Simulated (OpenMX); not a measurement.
Scan of the k-point mesh.
System: Sn (P-1, 1 atom in the cell).
Method: OpenMX, Kohn-Sham DFT of a periodic cell, PBE, OpenMX 2013 PBE set; Fermi–Dirac smearing of 0.05 eV.
ΔE is the free energy less its value at the densest setting, 15×15×15.
Dashed lines or grey bands mark the tolerance: 1 meV/atom and 0.1 GPa.
On logarithmic panels, open markers lie below the reference value and filled ones above.
Values: 5×5×5, 7×7×7, 11×11×11 and 15×15×15.

> How do the results converge (to 1 meV/atom and 0.1 GPa)?

The free energy at the last setting but one, 11×11×11, is still more than 1 meV/atom from the densest setting's value, so the scan doesn't show it converged. It is off by 210 meV/atom at 5×5×5, 37 meV/atom at 7×7×7 and 6.4 meV/atom at 11×11×11. The pressure at the last setting but one, 11×11×11, is still more than 0.1 GPa from the densest setting's value, so the scan doesn't show it converged. It is off by 6.3 GPa at 5×5×5, 0.45 GPa at 7×7×7 and 0.39 GPa at 11×11×11 (always above it). The system is metallic at this level, and the Fermi surface makes the k-point sum converge slowly and unevenly.

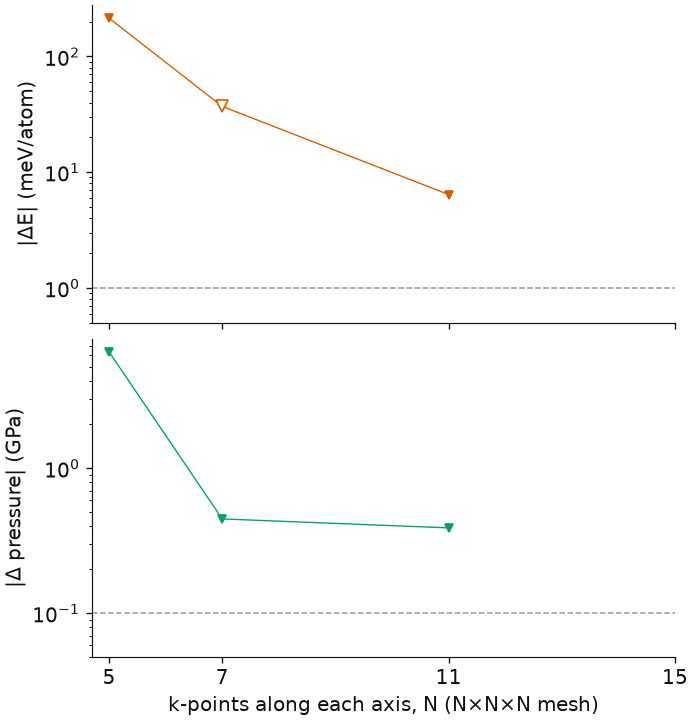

Cost: 4 timed runs behind this (PBE single point) took 26 to 55 s of wall time each, on one thread of Arm Neoverse V1. Launch command: `openmx Sn.dat -nt 1 > Sn.std`. The hosts were shared with other jobs.
